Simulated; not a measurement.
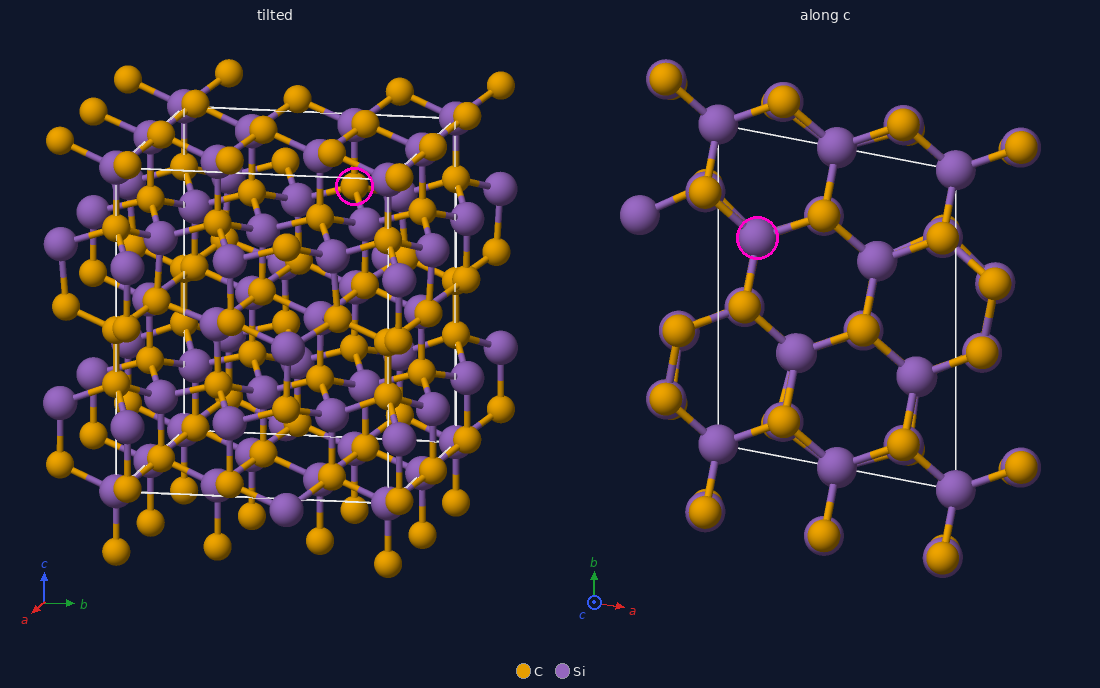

Drawn in the ball-and-stick manner and seen slightly off an axis and along the c axis. The cell (the run's own, in a reduced setting) is drawn as a box. Outside the box, the atoms bonded to those within are drawn.

The composition is Si23C25.

> What does the coordination shell of Si look like?

Each Si has four C in a distorted tetrahedral arrangement.

> Name the atom inside the ring and give its neighbours.

It is a carbon atom, bonded to four Si in a tetrahedral arrangement.

> In how many dimensions do the bonds extend?

The bonds build a three-dimensional framework.

Origin of the cell: a structure as deposited in the Crystallography Open Database, repeated into a supercell with a point defect put in. The atoms were relaxed in a fixed cell with the program, DFT, PBE, plane-wave PAW, scalar-relativistic.

Run time: the run behind this (48 atoms in its input) took 13 min of wall time on one thread of Arm Neoverse V1, with a peak memory of 1.3 GiB. The host was shared, so the time is rough. The program was a development build.
